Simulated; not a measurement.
# Run report: Al₂Pt, geometry relaxation

Al₂Pt (3 atoms in the cell), computed with DFT PBEsol, scalar-relativistic, plane waves, PAW, no spin polarisation.

The structure derives from an entry of the Crystallography Open Database. Figures and captions count atoms from 1; the log counts them from 0 in places.

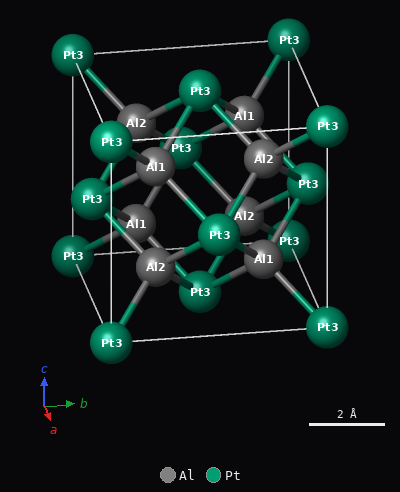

The structure as given in the input (ball-and-stick view of the cell 4 times as large as that of the calculation, set on its symmetry axes, seen at an oblique angle; atoms are numbered from 1 in the order of the input). An atom can appear more than once, as a periodic image.

The input
```yaml
crystal:
  lattice:
    - [0.0, 2.955, 2.955]
    - [2.955, 0.0, 2.955]
    - [2.955, 2.955, 0.0]
  atoms:
    - { symbol: Al, position: [0.25, 0.25, 0.25] }
    - { symbol: Al, position: [0.75, 0.75, 0.75] }
    - { symbol: Pt, position: [0.0, 0.0, 0.0] }
basis:
  ecutwfc: 420
kpoints:
  mp_grid: { grid: [12, 12, 12] }
hamiltonian:
  xc: pbesol
scf:
  occupations: { method: gaussian, width: 0.1 }
output:
  forces: true
  stress: true
  eigenvalues: true
  write_density: true
  write_potential: true
  elf: true
  volumetric_format: npy
relax:
  adjacent_minimum: "off"
  f_tol: 0.005
  max_steps: 80
  cell: { stress_tol: 0.05 }
```

Command:
```bash
dft run input.yaml --threads 1 --pin off --max-ram 2560MiB --backend cpu --events-out ev --progress --plain --runs-dir out
```

Output
```
Engine: dft, aarch64-unknown-linux-gnu
Pseudopotentials: kind: paw
Pseudopotential: Al, paw, valence charge 3, recommended cutoff 420 eV (normal), Al.paw
Pseudopotential: Pt, paw, valence charge 18, recommended cutoff 420 eV (normal), Pt.paw
Functional definition: PBEsol
  exchange = pbesol_x
  correlation = pbesol_c
Crystal: 3 atoms, lattice volume = 51.606 Å³
Basis set: ecut = 420 eV, 965 PW (Γ), exchange–correlation on 60×60×60 points (8 copies of the dense FFT grid, shifted against one another)
Bands: 16, of which v1, the nominal top of the filled ones, is band 12 counted from 1 (11 counted from 0)
Symmetry: 48 space group operations
Space group: Fm-3m (ITA 225), of the structure as read, at distance tolerance 3.7e-5 Å
k-points: 72 of 1728
Non-local potential: Al, projectors of the file, l = 0: 2, l = 1: 2, l = 2: 1
Non-local potential: Pt, projectors of the file, l = 0: 3, l = 1: 2, l = 2: 2, l = 3: 1
PAW form: soft (Blöchl's): semilocal exchange-correlation on the pseudo side does not see the compensation charge
PAW frozen core: Al, regenerated for the run's functional, and the local potential with it (the file was generated under x = pbe(κ = 0.804, μ = 0.2195149727645171), c = pbe(β = 0.06672455060314922))
PAW frozen core: Pt, regenerated for the run's functional, and the local potential with it (the file was generated under x = pbe(κ = 0.804, μ = 0.2195149727645171), c = pbe(β = 0.06672455060314922))
PAW one-centre angular grid: Al, 110 points (default); XC on 64 Gauss nodes
PAW one-centre angular grid: Pt, 590 points (default); XC on 64 Gauss nodes
Initial density: superposition of atomic densities (neutral atoms: chi_scale 0, normalization atom), corrected by the library's trained network
Initial wavefunctions: pseudopotential atomic-orbital guess
Functional: x = pbesol(κ = 0.804, μ = 0.12345679012345678), c = pbesol(β = 0.046)
SCF iter   1: F=—  HF=-13435.514859 eV  |F-HF|=—  |Δ(HF+E_count)|=         —  Δρ=2.24e-3  dr2=3.41e-3  ethr=1.77e-3  ⟨swp⟩=5.2  Hψ=5981  notcnv=0
preconditioner: auto → Kerker (q_TF=auto, 2.401 Å⁻¹)  [metal: Δε(μ)=0.033 eV  Ē_g=8.298 eV  σ=0.100 eV  W_gap=0.18  n_scr=14 (ndim 8)  ℏωp=20.7 eV  f_vac=0.001  D(μ)=1.17/eV (n_scr^D=8)]
SCF iter   2: F=—  HF=-13435.514581 eV  |F-HF|=—  |Δ(HF+E_count)|=   2.78e-4  Δρ=8.04e-4  dr2=2.86e-4  ethr=1.42e-5  ⟨swp⟩=2.4  Hψ=2153  notcnv=0
SCF iter   3: F=—  HF=-13435.514567 eV  |F-HF|=—  |Δ(HF+E_count)|=   1.39e-5  Δρ=3.21e-4  dr2=4.84e-5  ethr=1.19e-6  ⟨swp⟩=1.9  Hψ=1454  notcnv=0
SCF iter   4: F=—  HF=-13435.514549 eV  |F-HF|=—  |Δ(HF+E_count)|=   1.77e-5  Δρ=6.91e-5  dr2=4.33e-6  ethr=2.02e-7  ⟨swp⟩=2.5  Hψ=1916  notcnv=0
SCF iter   5: F=—  HF=-13435.514550 eV  |F-HF|=—  |Δ(HF+E_count)|=   9.76e-7  Δρ=1.77e-5  dr2=2.52e-7  ethr=1.80e-8  ⟨swp⟩=2.1  Hψ=1555  notcnv=0
SCF iter   6: F=-13435.514550 eV  HF=-13435.514550 eV  |F-HF|=9.58e-9  |Δ(HF+E_count)|=   2.23e-8  Δρ=5.47e-6  dr2=1.73e-8  ethr=4.17e-10  ⟨swp⟩=8.9  Hψ=6781  notcnv=0
SCF 1 converged in 6 iterations: F = -13435.514550 eV  dr2 = 1.73e-8
  greatest PAW one-centre occupation: 1.000 electrons in one spin orbital (limit 2), on the Pt atom at site 2 (counted from 0), in its partial waves of l = 0
relax step   1: F+E_penalty+E_count = -13435.51454999 eV  Δ(F+E_penalty+E_count) = +0.000e0 eV  max|allowed force component| = 1.542e-17 eV/Å  Δτ_max = 0.0000 Å  P = -0.943 GPa  Ω = 51.606 Å³  (6 SCF iters, dr2 threshold 1.00e-7 eV, accepted)
Crystal: 3 atoms, lattice volume = 51.141 Å³
Initial density: handed on by an earlier stage of this run
Initial wavefunctions: those handed on with the density
iter 1 solved again at ethr=2.26e-6 eV; its pass at ethr=3.10e-3 eV (dr2=5.41e-4 eV) is discarded
SCF iter   1: F=—  HF=-13435.515822 eV  |F-HF|=—  |Δ(HF+E_count)|=         —  Δρ=9.36e-4  dr2=6.43e-4  ethr=2.26e-6  ⟨swp⟩=2.0  Hψ=6712  notcnv=0
preconditioner: auto → Kerker (q_TF=auto, 2.405 Å⁻¹)  [metal: Δε(μ)=0.035 eV  Ē_g=8.370 eV  σ=0.100 eV  W_gap=0.20  n_scr=14 (ndim 8)  ℏωp=20.8 eV  f_vac=0.000  D(μ)=1.17/eV (n_scr^D=8)]
SCF iter   2: F=—  HF=-13435.515669 eV  |F-HF|=—  |Δ(HF+E_count)|=   1.53e-4  Δρ=3.58e-4  dr2=3.76e-5  ethr=2.26e-6  ⟨swp⟩=2.3  Hψ=1633  notcnv=0
SCF iter   3: F=—  HF=-13435.515640 eV  |F-HF|=—  |Δ(HF+E_count)|=   2.89e-5  Δρ=1.63e-4  dr2=8.23e-6  ethr=1.56e-7  ⟨swp⟩=1.5  Hψ=1447  notcnv=0
SCF iter   4: F=—  HF=-13435.515639 eV  |F-HF|=—  |Δ(HF+E_count)|=   4.78e-7  Δρ=2.71e-5  dr2=7.08e-7  ethr=3.43e-8  ⟨swp⟩=2.0  Hψ=1914  notcnv=0
SCF iter   5: F=-13435.515640 eV  HF=-13435.515640 eV  |F-HF|=7.84e-9  |Δ(HF+E_count)|=   8.59e-8  Δρ=9.20e-6  dr2=4.53e-8  ethr=1.25e-9  ⟨swp⟩=8.2  Hψ=6870  notcnv=0
SCF 2 converged in 5 iterations: F = -13435.515640 eV  dr2 = 4.53e-8
relax step   2: F+E_penalty+E_count = -13435.51563955 eV  Δ(F+E_penalty+E_count) = -1.090e-3 eV  max|allowed force component| = 2.930e-17 eV/Å  Δτ_max = 0.0000 Å  P = +0.304 GPa  Ω = 51.141 Å³  energy of the carried Pulay correction = +1.470e-4 eV  (5 SCF iters, dr2 threshold 3.00e-7 eV, accepted)
Crystal: 3 atoms, lattice volume = 51.254 Å³
iter 1 solved again at ethr=1.22e-7 eV; its pass at ethr=3.10e-3 eV (dr2=2.93e-5 eV) is discarded
SCF iter   1: F=—  HF=-13435.515741 eV  |F-HF|=—  |Δ(HF+E_count)|=         —  Δρ=2.24e-4  dr2=3.69e-5  ethr=1.22e-7  ⟨swp⟩=2.0  Hψ=6519  notcnv=0
preconditioner: auto → Kerker (q_TF=auto, 2.404 Å⁻¹)  [metal: Δε(μ)=0.036 eV  Ē_g=8.364 eV  σ=0.100 eV  W_gap=0.20  n_scr=14 (ndim 8)  ℏωp=20.7 eV  f_vac=0.000  D(μ)=1.17/eV (n_scr^D=8)]
SCF iter   2: F=—  HF=-13435.515710 eV  |F-HF|=—  |Δ(HF+E_count)|=   3.11e-5  Δρ=8.88e-5  dr2=2.25e-6  ethr=1.22e-7  ⟨swp⟩=2.3  Hψ=1651  notcnv=0
SCF iter   3: F=—  HF=-13435.515709 eV  |F-HF|=—  |Δ(HF+E_count)|=   4.17e-7  Δρ=3.94e-5  dr2=4.43e-7  ethr=9.64e-10  ⟨swp⟩=9.2  Hψ=7771  notcnv=0
SCF iter   4: F=-13435.515709 eV  HF=-13435.515709 eV  |F-HF|=1.21e-9  |Δ(HF+E_count)|=   4.11e-8  Δρ=5.78e-6  dr2=2.93e-8  ethr=9.64e-10  ⟨swp⟩=8.4  Hψ=7053  notcnv=0
SCF 3 converged in 4 iterations: F = -13435.515709 eV  dr2 = 2.93e-8
relax step   3: F+E_penalty+E_count = -13435.51570922 eV  Δ(F+E_penalty+E_count) = -6.966e-5 eV  max|allowed force component| = 3.084e-17 eV/Å  Δτ_max = 0.0000 Å  P = -0.004 GPa  Ω = 51.254 Å³  energy of the carried Pulay correction = +1.113e-4 eV  (4 SCF iters, dr2 threshold 2.31e-7 eV, accepted)
Initial wavefunctions: pseudopotential atomic-orbital guess (no wavefunctions were taken with the density)
iter 1 solved again at ethr=3.35e-8 eV; its pass at ethr=3.10e-3 eV (dr2=8.05e-6 eV) is discarded
SCF iter   1: F=—  HF=-13435.515628 eV  |F-HF|=—  |Δ(HF+E_count)|=         —  Δρ=1.21e-5  dr2=3.90e-8  ethr=3.35e-8  ⟨swp⟩=3.8  Hψ=9416  notcnv=0
preconditioner: auto → Kerker (q_TF=auto, 2.404 Å⁻¹)  [metal: Δε(μ)=0.036 eV  Ē_g=8.363 eV  σ=0.100 eV  W_gap=0.20  n_scr=14 (ndim 8)  ℏωp=20.7 eV  f_vac=0.000  D(μ)=1.17/eV (n_scr^D=8)]
SCF iter   2: F=—  HF=-13435.515607 eV  |F-HF|=—  |Δ(HF+E_count)|=   2.09e-5  Δρ=6.93e-6  dr2=1.96e-8  ethr=1.62e-10  ⟨swp⟩=2.1  Hψ=1803  notcnv=0
SCF iter   3: F=—  HF=-13435.515607 eV  |F-HF|=—  |Δ(HF+E_count)|=   2.88e-9  Δρ=1.63e-6  dr2=1.93e-9  ethr=8.15e-11  ⟨swp⟩=1.7  Hψ=1765  notcnv=0
SCF iter   4: F=—  HF=-13435.515607 eV  |F-HF|=—  |Δ(HF+E_count)|=  3.18e-10  Δρ=4.91e-7  dr2=1.43e-10  ethr=8.06e-12  ⟨swp⟩=2.0  Hψ=1560  notcnv=0
SCF iter   5: F=-13435.515607 eV  HF=-13435.515607 eV  |F-HF|=3.64e-12  |Δ(HF+E_count)|=  1.09e-11  Δρ=1.47e-7  dr2=8.40e-12  ethr=1.00e-12  ⟨swp⟩=6.1  Hψ=5105  notcnv=0
SCF 4 converged in 5 iterations: F = -13435.515607 eV  dr2 = 8.40e-12
relax step   4: F+E_penalty+E_count = -13435.51560673 eV  Δ(F+E_penalty+E_count) = +1.025e-4 eV  max|allowed force component| = 1.773e-17 eV/Å  Δτ_max = 0.0000 Å  P = -0.005 GPa  Ω = 51.254 Å³  stress off target by 5.13e-3 GPa  SCF on the basis re-selected at this cell (its energy is not comparable with the rows above)  (5 SCF iters)
```

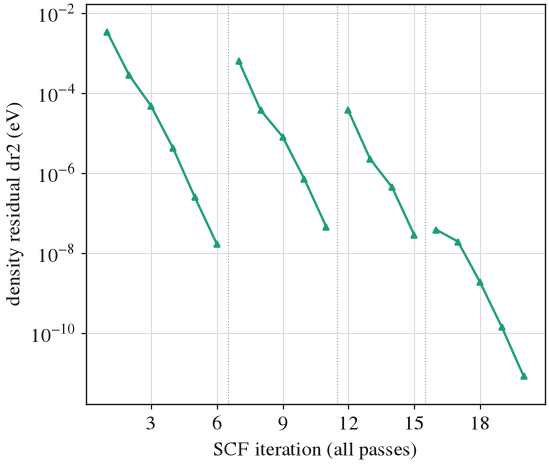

Convergence of the self-consistent field: density residual dr2 against the SCF iteration. The dotted lines part the SCF passes of the relaxation: geometry steps, rejected trials and re-solves on a re-selected basis. The passes take 6, 5, 4 and 5 iterations.

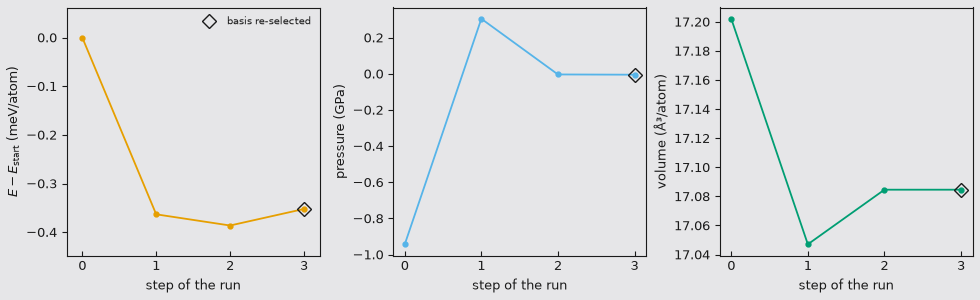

Progress of the relaxation, step by step (the first geometry is step 0 here and step 1 in the log). The atoms keep their places relative to the cell (all moves are under 0.005 Å). Over 2 geometry steps the energy falls by 0.4 meV per atom. All forces vanish by symmetry, so only the cell relaxes. Pressure: −0.94 GPa at the start and −0.01 GPa at the end. A last SCF at the same geometry on a re-selected plane-wave basis shifts the energy by +0.0 meV per atom.

```
basis re-selected at this cell: Δ(F+E_penalty+E_count) = +1.025e-4 eV, ΔP = -0.001 GPa vs the last step (what re-selecting the basis moved, of the pressure what is left beyond the Pulay correction that the steps carried, after the strain that the cell walked since its last selection, with what the two solves' SCF thresholds leave and, on support functions, any second-order correction that the steps lacked; it is no measure of the basis error at this ecutwfc). This SCF's stress stands 5.13e-3 GPa from its target on what of the cell is left free (relax.cell.stress_tol is 5.00e-2 GPa) and its largest allowed force component is 1.77e-17 eV/Å (relax.f_tol is 5.00e-3 eV/Å): within both
SCF converged after 5 iterations
Free energy (F): -13435.515607 eV
Harris-Foulkes:  -13435.515607 eV  (|F-HF|=3.64e-12)
Internal energy: -13435.509752 eV  (E = F + TS)
E sigma→0 (E₀):  -13435.512679 eV
Entropy (-TS):   -0.005855 eV (-1.952 meV/atom)
Fermi energy:    11.408394 eV
--- Per-component energies (eV) ---
  E_band       = -312.141938
  E_kinetic    = 687.682118
  E_local      = -2696.605224  (includes V_loc(G=0)·N_el)
  E_nonlocal   = 220.971461
  E_hartree    = 1069.459531
  E_xc         = -341.284570
  E_vxc        = -363.583360  (∫ρ·V_xc dr)
  E_paw        = -10225.999814  (= ΣΔE_a)
  E_vpaw       = -299.526025  (= ΣTr[D̂ρ^β])
  E_aug_tail   = 0.000178  (compensation charges beyond the density's cutoff)
  E_ewald      = -2150.058692
  E_core_change = 0.325259  (= ΣΔE_core)
  E_smearing   = -0.005855  (= −TS)
  E_closure    = 0.000000  (closes the sum)
  Σ components = -13435.515607   (vs F -13435.515607, Δ=0.00e0)
--- Forces (eV/Å), atoms counted from 1 ---
  atom   1  Al     0.00000000    -0.00000000    -0.00000000
  atom   2  Al     0.00000000     0.00000000     0.00000000
  atom   3  Pt     0.00000000    -0.00000000     0.00000000
  max |Σ_I F_I| component: 3.70e-17 eV/Å
--- Stress (GPa, compression-positive) ---
       -0.005133       0.000000       0.000000
        0.000000      -0.005133       0.000000
        0.000000       0.000000      -0.005133
  P = ⅓ Tr σ = -0.0051 GPa (-0.051 kbar)
--- Band table (eV; the first three rows and the last of 72) ---
  k-point 0: bands = ["-87.5372", "-41.7359", "-41.7359", "-41.7359", "1.1050", "6.2853", "6.2853", "6.2853", "7.6474", "7.6474", "14.4176", "15.1798", "15.1798", "15.1798", "16.8437", "16.8437"]
  k-point 1: bands = ["-87.5372", "-41.7360", "-41.7359", "-41.7359", "1.2015", "6.2283", "6.3179", "6.3179", "7.6356", "7.6356", "13.8809", "14.6293", "14.9119", "14.9119", "17.1478", "17.1478"]
  k-point 2: bands = ["-87.5372", "-41.7365", "-41.7360", "-41.7360", "1.4862", "6.0761", "6.4031", "6.4031", "7.6161", "7.6161", "12.1484", "14.3335", "14.3335", "14.8906", "17.1209", "17.1791"]
  k-point 71: bands = ["-87.5371", "-41.7377", "-41.7377", "-41.7368", "5.3418", "5.3418", "5.9469", "6.2357", "7.5623", "8.0910", "8.5822", "8.5822", "10.4860", "16.6193", "16.6193", "17.5037"]
--- Relaxed structure (3 steps of the walk, 3 accepted, 1 SCFs on fresh bases) ---
  F+E_penalty+E_count = -13435.51560673 eV   max|allowed force component| = 1.773e-17 eV/Å   (the final SCF, on the basis selected at the relaxed cell)
  cell:  # Å, volume = 51.2538 Å³
    - [-3.622491054636705e-35, 2.948257294543914, 2.948257294543914]
    - [2.948257294543914, -2.8462429715002706e-34, 2.948257294543914]
    - [2.948257294543914, 2.948257294543914, 4.4584505287836414e-35]
  atoms:
    - { symbol: Al, position: [0.25, 0.25, 0.25] }
    - { symbol: Al, position: [0.7500000000000002, 0.7500000000000002, 0.7500000000000002] }
    - { symbol: Pt, position: [-2.8266672202965576e-35, -4.844300840388139e-36, 1.03887269117229e-35] }
```

Trajectory as extended XYZ (Å, eV, eV/Å), 4 frames, from step=1 to step=4
```
3
Lattice="0.0000 2.9550 2.9550 2.9550 0.0000 2.9550 2.9550 2.9550 0.0000" Properties=species:S:1:pos:R:3:forces:R:3 step=1 energy=-13435.51455 pressure_GPa=-0.94
Al    1.4775    1.4775    1.4775    0.0000   0.0000   0.0000
Al    4.4325    4.4325    4.4325    0.0000   0.0000   0.0000
Pt    0.0000    0.0000    0.0000    0.0000   0.0000   0.0000
3
Lattice="0.0000 2.9461 2.9461 2.9461 0.0000 2.9461 2.9461 2.9461 0.0000" Properties=species:S:1:pos:R:3:forces:R:3 step=2 energy=-13435.51564 pressure_GPa=0.30
Al    1.4730    1.4730    1.4730    0.0000   0.0000   0.0000
Al    4.4191    4.4191    4.4191    0.0000   0.0000   0.0000
Pt    0.0000    0.0000    0.0000    0.0000   0.0000   0.0000
3
Lattice="0.0000 2.9483 2.9483 2.9483 0.0000 2.9483 2.9483 2.9483 0.0000" Properties=species:S:1:pos:R:3:forces:R:3 step=3 energy=-13435.51571 pressure_GPa=-0.00
Al    1.4741    1.4741    1.4741    0.0000   0.0000   0.0000
Al    4.4224    4.4224    4.4224    0.0000   0.0000   0.0000
Pt    0.0000    0.0000    0.0000    0.0000   0.0000   0.0000
3
Lattice="0.0000 2.9483 2.9483 2.9483 0.0000 2.9483 2.9483 2.9483 0.0000" Properties=species:S:1:pos:R:3:forces:R:3 step=4 energy=-13435.51561 pressure_GPa=-0.01
Al    1.4741    1.4741    1.4741    0.0000   0.0000   0.0000
Al    4.4224    4.4224    4.4224    0.0000   0.0000   0.0000
Pt    0.0000    0.0000    0.0000    0.0000   0.0000   0.0000
```

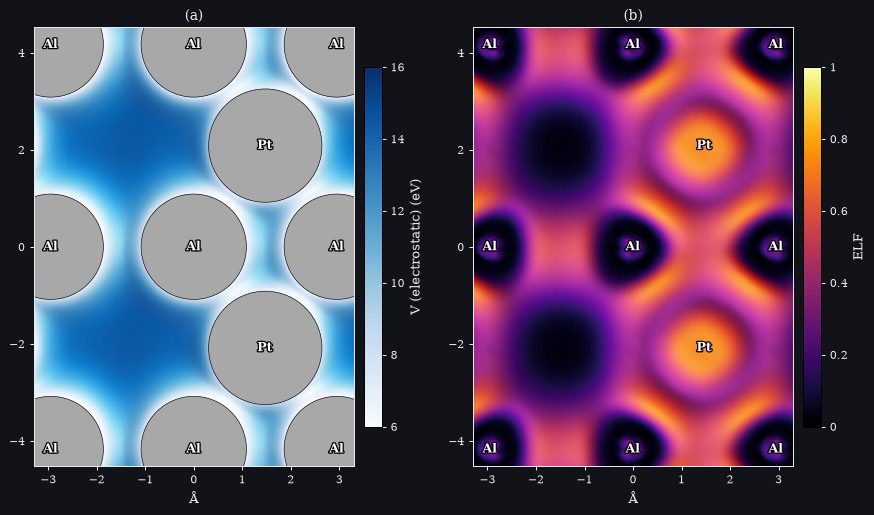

(a) electrostatic potential (local pseudopotential plus Hartree) felt by an electron; (b) ELF on the (101) plane of the conventional cell. Grey discs, where drawn, cover atomic cores. Al–Pt (2.55 Å): the ELF is about 0.50 at the midpoint (no shared electron pair). The strong features right at Pt lie inside the PAW spheres (semicore, d or f shells) and say nothing about bonding. Outside the cores the potential energy rises away from the atoms and is highest about 2.5 Å from the nearest atoms; outside the discs it spans about 9 eV, and its zero is arbitrary. The fields are those of the smooth PAW valence density.

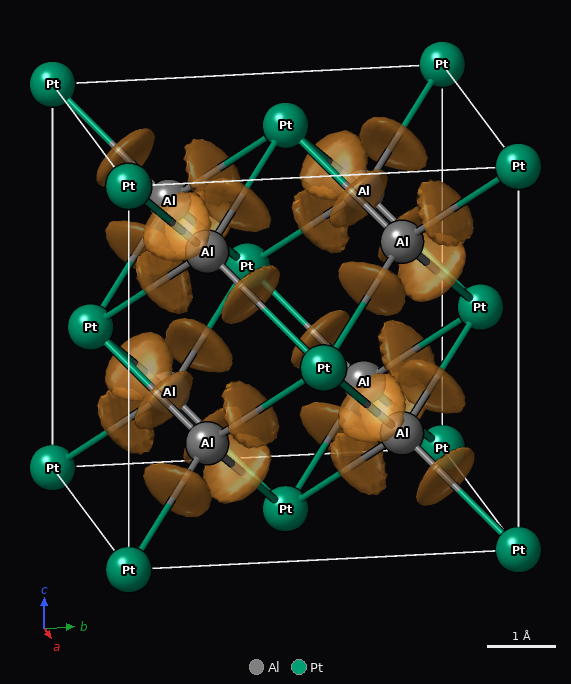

Isosurface of the electron localisation function at 0.6 (orange), seen slightly off an axis. Only the valence region is drawn (cores and ρ < 0.01 e/Å³ removed). Sticks mark near contacts. The outline is the cell set on symmetry axes. Along the contacts the grid gives the following. Al–Pt (2.55 Å): the ELF is about 0.50 at the midpoint (no shared electron pair).

Results in brief

- outcome: converged
- space group (tolerance 0.01 Å): Fm-3m (225)
- electrons treated: 24
- free energy: −13435.5156 eV
- Fermi energy: 11.408 eV
- gap on the k-point mesh: none (metallic)
- pressure: −0.01 GPa
- final volume: 51.25 Å³
- largest force (length of the vector) at the end: under 0.001 eV/Å
- final cell: a = 4.169 Å, b = 4.169 Å, c = 4.169 Å, α = 60.00°, β = 60.00°, γ = 60.00°
- hardware: 1 thread of Arm Neoverse V1, 24 GiB of memory available, shared host
- wall time: 16 s
- peak memory: 0.36 GiB

Notes

Spin–orbit coupling is left out, which matters for Pt.
